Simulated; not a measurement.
Run report: Mg$_{23}$O$_{24}$, single-point calculation (part 2 of 2)

Mg$_{23}$O$_{24}$ (defect cell, 47 atoms in the cell); DFT PBE, scalar-relativistic, plane waves, PAW, spin-polarised; cutoff 420 eV, 2×2×2 k-mesh, Gaussian smearing of 0.05 eV, collinear spins. The structure derives from a Materials Project entry.

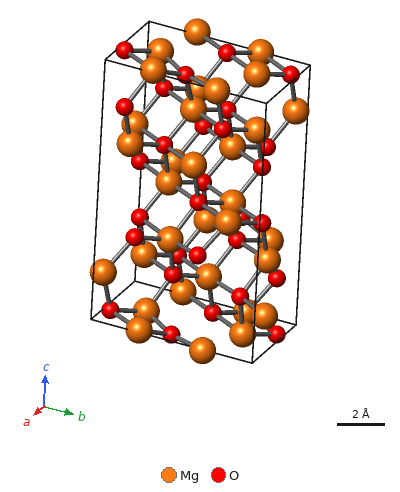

*The structure as given in the input (ball-and-stick view of the cell of the calculation, seen slightly off an axis). An atom can appear more than once, as a periodic image.*

### What the program printed, continued
```
  k-point 0 ↑: bands = ["-66.5380", "-66.5359", "-66.5287", "-66.5273", "-66.5062", "-66.5049", "-66.5040", "-66.5028", "-66.4269", "-66.4253", "-66.4021", "-66.3978", "-66.3804", "-66.3795", "-66.3779", "-66.3773", "-66.3462", "-66.3444", "-66.3431", "-66.3406", "-66.3202", "-66.3197", "-66.3168", "-33.3229", "-33.3175", "-33.3142", "-33.3091", "-33.3090", "-33.3069", "-33.3056", "-33.3008", "-33.2933", "-33.2920", "-33.2867", "-33.2838", "-33.2765", "-33.2745", "-33.2733", "-33.2722", "-33.2708",
      "-33.2693", "-33.2652", "-33.2635", "-33.2625", "-33.2577", "-33.2549", "-33.2544", "-33.1979", "-33.1944", "-33.1928", "-33.1912", "-33.1843", "-33.1817", "-33.1804", "-33.1765", "-33.1699", "-33.1676", "-33.1644", "-33.1604", "-33.1572", "-33.1559", "-33.1545", "-33.1529", "-33.1433", "-33.1420", "-33.1372", "-33.1347", "-33.1342", "-33.1332", "-33.1315", "-33.1294", "-33.1287", "-33.1283", "-33.1246", "-33.1155", "-33.1125", "-33.1119", "-33.1077", "-33.1065", "-33.0939",
      "-33.0925", "-33.0921", "-33.0849", "-33.0845", "-33.0828", "-33.0794", "-33.0790", "-33.0786", "-33.0737", "-33.0728", "-33.0676", "-33.0660", "-11.1864", "-10.8108", "-10.8102", "-10.4841", "-10.3643", "-10.3502", "-10.3385", "-10.3336", "-10.3090", "-10.3003", "-10.2774", "-10.2453", "-10.2390", "-10.2294", "-10.1920", "-10.1815", "-10.1746", "-10.1510", "-10.1384", "-10.1144", "-10.0125", "-9.8871", "-9.8405", "-9.7733", "1.8945", "1.8946", "1.9499", "1.9964",
      "2.1727", "2.1853", "2.2217", "2.3244", "2.3494", "2.3738", "2.3897", "2.4015", "2.4508", "2.4818", "2.4933", "2.7020", "2.7415", "2.8577", "3.0361", "3.0442", "3.4080", "3.4235", "3.4250", "3.4647", "3.5618", "3.5904", "3.5973", "3.7487", "3.9015", "3.9149", "3.9663", "4.0022", "4.0085", "4.0136", "4.0190", "4.1049", "4.1085", "4.1261", "4.1510", "4.1609", "4.1679", "4.1694", "4.1751", "4.2388",
      "4.2636", "4.2714", "4.3258", "4.4779", "4.5144", "4.5297", "4.8609", "4.8804", "4.9085", "4.9100", "4.9222", "4.9292", "4.9344", "4.9634", "4.9797", "4.9894", "4.9946", "4.9957", "5.0306", "5.0515", "5.0881", "5.1045", "5.1199", "5.1740", "5.1845", "5.1890", "5.2596", "5.7293", "9.4261", "11.7407", "11.8118", "12.8958", "12.9031", "12.9747", "12.9770", "13.0824", "13.1074", "13.1332", "13.1904", "13.2655",
      "13.2811", "13.3570", "13.3783", "13.3876"]
  k-point 1 ↑: bands = ["-66.5380", "-66.5359", "-66.5287", "-66.5273", "-66.5062", "-66.5049", "-66.5040", "-66.5028", "-66.4269", "-66.4253", "-66.4021", "-66.3978", "-66.3804", "-66.3795", "-66.3779", "-66.3773", "-66.3462", "-66.3444", "-66.3431", "-66.3406", "-66.3202", "-66.3197", "-66.3168", "-33.3229", "-33.3175", "-33.3142", "-33.3091", "-33.3090", "-33.3069", "-33.3055", "-33.3008", "-33.2933", "-33.2920", "-33.2867", "-33.2838", "-33.2764", "-33.2745", "-33.2733", "-33.2722", "-33.2709",
      "-33.2694", "-33.2652", "-33.2635", "-33.2626", "-33.2577", "-33.2548", "-33.2544", "-33.1980", "-33.1943", "-33.1927", "-33.1912", "-33.1845", "-33.1815", "-33.1803", "-33.1768", "-33.1704", "-33.1671", "-33.1642", "-33.1604", "-33.1571", "-33.1561", "-33.1546", "-33.1524", "-33.1437", "-33.1420", "-33.1373", "-33.1347", "-33.1342", "-33.1332", "-33.1316", "-33.1294", "-33.1285", "-33.1283", "-33.1246", "-33.1155", "-33.1125", "-33.1119", "-33.1077", "-33.1065", "-33.0938",
      "-33.0925", "-33.0921", "-33.0849", "-33.0845", "-33.0827", "-33.0794", "-33.0791", "-33.0786", "-33.0737", "-33.0728", "-33.0676", "-33.0660", "-11.1167", "-11.0405", "-10.5235", "-10.4769", "-10.4290", "-10.3905", "-10.3750", "-10.3653", "-10.3446", "-10.3333", "-10.2692", "-10.2497", "-10.2143", "-10.2003", "-10.1950", "-10.1768", "-10.1695", "-10.1543", "-10.0918", "-10.0677", "-9.9968", "-9.9738", "-9.8163", "-9.7731", "2.0364", "2.0370", "2.0560", "2.0721",
      "2.1181", "2.1279", "2.1934", "2.2214", "2.2466", "2.2624", "2.3146", "2.4254", "2.4426", "2.4622", "2.5312", "2.5476", "2.5569", "2.7067", "3.3339", "3.3576", "3.3590", "3.4067", "3.4476", "3.5062", "3.5113", "3.6536", "3.7407", "3.7753", "3.7782", "3.7907", "3.8226", "3.8773", "3.9524", "4.0814", "4.0856", "4.0937", "4.1062", "4.1237", "4.1276", "4.1833", "4.2238", "4.2959", "4.3319", "4.3536",
      "4.3698", "4.3705", "4.4005", "4.5121", "4.5677", "4.6001", "4.6036", "4.6459", "4.7982", "4.8107", "4.8585", "4.8884", "4.9445", "4.9611", "4.9800", "4.9838", "4.9902", "5.0072", "5.0298", "5.0522", "5.0721", "5.0870", "5.0998", "5.1292", "5.1556", "5.1888", "5.5715", "5.5725", "10.1162", "10.3615", "12.8016", "12.8515", "12.8637", "12.8809", "12.9240", "13.0259", "13.1629", "13.1915", "13.1984", "13.2185",
      "13.3062", "13.3228", "13.3410", "13.4142"]
  k-point 2 ↑: bands = ["-66.5379", "-66.5359", "-66.5287", "-66.5273", "-66.5062", "-66.5049", "-66.5040", "-66.5028", "-66.4269", "-66.4253", "-66.4021", "-66.3978", "-66.3804", "-66.3795", "-66.3779", "-66.3773", "-66.3461", "-66.3446", "-66.3431", "-66.3405", "-66.3202", "-66.3197", "-66.3168", "-33.3192", "-33.3182", "-33.3145", "-33.3133", "-33.3081", "-33.3076", "-33.3035", "-33.3028", "-33.2911", "-33.2902", "-33.2876", "-33.2863", "-33.2759", "-33.2746", "-33.2737", "-33.2727", "-33.2695",
      "-33.2683", "-33.2653", "-33.2651", "-33.2596", "-33.2586", "-33.2557", "-33.2551", "-33.1968", "-33.1954", "-33.1926", "-33.1911", "-33.1834", "-33.1819", "-33.1799", "-33.1765", "-33.1708", "-33.1686", "-33.1643", "-33.1607", "-33.1574", "-33.1555", "-33.1530", "-33.1521", "-33.1461", "-33.1405", "-33.1361", "-33.1355", "-33.1343", "-33.1339", "-33.1332", "-33.1309", "-33.1278", "-33.1272", "-33.1200", "-33.1197", "-33.1139", "-33.1110", "-33.1080", "-33.1054", "-33.0942",
      "-33.0928", "-33.0897", "-33.0857", "-33.0840", "-33.0835", "-33.0794", "-33.0789", "-33.0787", "-33.0734", "-33.0728", "-33.0675", "-33.0666", "-10.9181", "-10.8768", "-10.7562", "-10.6842", "-10.5217", "-10.4897", "-10.4813", "-10.4680", "-10.3818", "-10.3661", "-10.3265", "-10.3036", "-10.1187", "-10.0987", "-10.0643", "-10.0605", "-10.0448", "-10.0344", "-10.0170", "-9.9918", "-9.9885", "-9.9334", "-9.9287", "-9.8894", "2.0652", "2.0858", "2.0995", "2.1013",
      "2.1131", "2.1583", "2.3134", "2.3283", "2.3862", "2.4323", "2.4531", "2.4819", "2.5275", "2.5709", "2.7507", "2.7726", "2.7771", "2.8351", "2.8587", "2.9824", "3.0971", "3.1650", "3.2422", "3.2608", "3.3026", "3.4606", "3.5603", "3.5986", "3.6465", "3.6859", "3.7992", "3.8584", "3.9092", "3.9284", "4.0584", "4.0621", "4.0877", "4.1270", "4.1508", "4.1689", "4.1903", "4.2018", "4.2552", "4.3087",
      "4.4812", "4.4942", "4.5089", "4.5316", "4.5807", "4.5980", "4.6493", "4.6633", "4.8095", "4.8192", "4.8438", "4.8650", "4.8676", "4.9056", "4.9331", "4.9714", "5.1328", "5.1519", "5.1766", "5.1858", "5.2005", "5.2296", "5.2377", "5.2738", "5.2844", "5.3327", "5.3453", "5.3745", "10.9058", "11.0154", "11.7038", "11.8052", "12.6260", "12.6452", "12.7082", "12.7605", "13.1082", "13.1766", "13.3002", "13.3273",
      "14.3060", "14.3205", "14.4045", "14.4579"]
  k-point 7 ↓: bands = ["-66.5380", "-66.5360", "-66.5287", "-66.5274", "-66.5063", "-66.5049", "-66.5040", "-66.5029", "-66.4269", "-66.4253", "-66.4023", "-66.3980", "-66.3818", "-66.3809", "-66.3793", "-66.3787", "-66.3473", "-66.3455", "-66.3436", "-66.3408", "-66.3204", "-66.3198", "-66.3150", "-33.3242", "-33.3185", "-33.3133", "-33.3088", "-33.3079", "-33.3068", "-33.3053", "-33.3002", "-33.2935", "-33.2914", "-33.2871", "-33.2844", "-33.2762", "-33.2749", "-33.2736", "-33.2723", "-33.2703",
      "-33.2693", "-33.2652", "-33.2637", "-33.2635", "-33.2582", "-33.2555", "-33.2531", "-33.1980", "-33.1941", "-33.1926", "-33.1910", "-33.1845", "-33.1813", "-33.1807", "-33.1772", "-33.1707", "-33.1673", "-33.1645", "-33.1609", "-33.1587", "-33.1571", "-33.1565", "-33.1534", "-33.1444", "-33.1430", "-33.1381", "-33.1366", "-33.1348", "-33.1342", "-33.1326", "-33.1319", "-33.1307", "-33.1295", "-33.1245", "-33.1152", "-33.1132", "-33.1124", "-33.1081", "-33.1061", "-33.0942",
      "-33.0928", "-33.0922", "-33.0869", "-33.0849", "-33.0846", "-33.0805", "-33.0786", "-33.0741", "-33.0733", "-33.0729", "-33.0672", "-33.0652", "-10.8442", "-10.7990", "-10.7201", "-10.6316", "-10.4651", "-10.4400", "-10.3878", "-10.3746", "-10.2766", "-10.2351", "-10.2224", "-10.2089", "-10.1484", "-10.0732", "-10.0344", "-10.0179", "-9.9445", "-9.9434", "-9.9230", "-9.8988", "-9.8829", "-9.6504", "-9.6174", "-9.5683", "1.9305", "1.9494", "2.1843", "2.2023",
      "2.2501", "2.2767", "2.2822", "2.3447", "2.4432", "2.4826", "2.5094", "2.6993", "2.7427", "2.8204", "2.8439", "3.0125", "3.0534", "3.0571", "3.0622", "3.1160", "3.3306", "3.3575", "3.3645", "3.4123", "3.4173", "3.4275", "3.4306", "3.5028", "3.5057", "3.5064", "3.5767", "3.6630", "3.7248", "3.7502", "3.8620", "4.0479", "4.1822", "4.1831", "4.2302", "4.2319", "4.2610", "4.2669", "4.2783", "4.3635",
      "4.4343", "4.4983", "4.5297", "4.6037", "4.6248", "4.6618", "4.7421", "4.8757", "4.9868", "5.0174", "5.0215", "5.0472", "5.0782", "5.1062", "5.1131", "5.1197", "5.1469", "5.1830", "5.2095", "5.2374", "5.3398", "5.4463", "5.4602", "5.4675", "5.4940", "5.5832", "5.6185", "5.8655", "11.6436", "11.7484", "11.8277", "11.9674", "12.3494", "12.5238", "12.9237", "13.0610", "13.0640", "13.0780", "13.2207", "13.2455",
      "13.2983", "13.4716", "14.0801", "14.1364"]
--- Löwdin populations: 47 sites ---
  site symbol       q [e]    m [muB]
     0     Mg      8.4519    -0.0062
     1     Mg      8.4482    -0.0023
     2     Mg      8.4475    -0.0025
     3     Mg      8.4535    -0.0009
     4     Mg      8.4488    -0.0016
     5     Mg      8.4541    -0.0004
     6     Mg      8.4541    -0.0004
     7     Mg      8.4536    -0.0009
     8     Mg      8.4488    -0.0016
     9     Mg      8.4475    -0.0026
    10     Mg      8.4482    -0.0023
    11     Mg      8.4433    -0.0041
    12     Mg      8.4433    -0.0041
    13     Mg      8.4440    -0.0039
    14     Mg      8.4439    -0.0039
    15     Mg      8.4545    -0.0005
    16     Mg      8.4545    -0.0005
    17     Mg      8.4552    -0.0004
    18     Mg      8.4552    -0.0004
    19     Mg      8.4545    -0.0005
    20     Mg      8.4545    -0.0005
    21     Mg      8.4439    -0.0040
    22     Mg      8.4440    -0.0039
    23      O      7.2404     0.2650
    24      O      7.2437     0.2600
    25      O      7.3766     0.0305
    26      O      7.3762     0.0310
    27      O      7.3869     0.0130
    28      O      7.3869     0.0129
    29      O      7.3937     0.0032
    30      O      7.3937     0.0032
    31      O      7.3873     0.0128
    32      O      7.3866     0.0132
    33      O      7.3763     0.0310
    34      O      7.3764     0.0308
    35      O      7.2545     0.2492
    36      O      7.3536     0.0686
    37      O      7.3574     0.0629
    38      O      7.2461     0.2631
    39      O      7.3886     0.0133
    40      O      7.3932     0.0053
    41      O      7.3925     0.0082
    42      O      7.3924     0.0083
    43      O      7.3887     0.0134
    44      O      7.3932     0.0054
    45      O      7.2423     0.2686
    46      O      7.3579     0.0623
  spilling = 0.008471 (of n_electrons = 374.000000)
--- Band densities, each state counted as filled ---
  window                                       electrons  max residual (eV)  cut levels
  e_range: [-0.25, 0.25]             1.375000 + 5.750000             3.6e-6           0
  e_range: [-1.2, 0]               26.750000 + 26.875000             3.6e-6           0
  e_range: [0, 1.2]                  0.125000 + 1.625000             2.2e-6           0
```

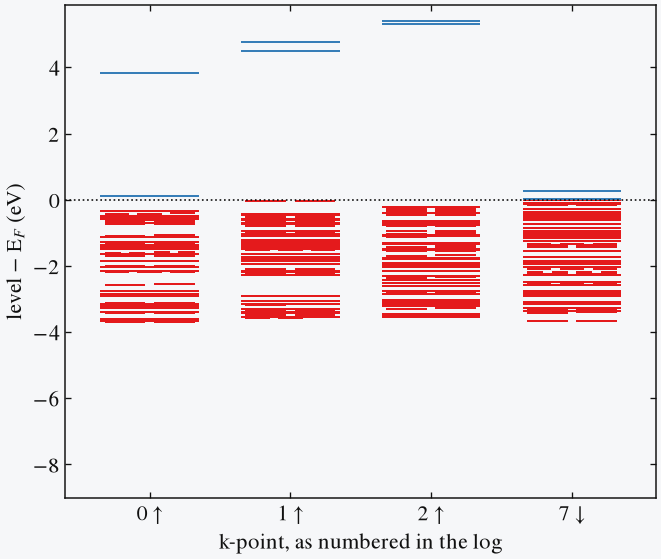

*Kohn–Sham levels near the Fermi level (dotted) at the few k-points that the log prints; levels within 0.02 eV of each other stand side by side.*

The system is metallic on the full mesh.

### Summary

| quantity | value |
| --- | --- |
| outcome | converged |
| electrons treated | 374 |
| free energy | −57925.2797 eV |
| Fermi energy | 5.603 eV |
| gap on the k-point mesh | none (metallic) |
| net moment of the cell | 1.66 μB |
| integrated absolute moment | 1.78 μB |
| largest force (length of the vector) | 0.027 eV/Å |
| hardware | 4 threads of Arm Neoverse V1, 24 GiB of memory available, shared host |
| wall time | 2.6 min (CPU time 10 min) |
| peak memory | 3.1 GiB |

Notes on the run: no lower state was ruled out.
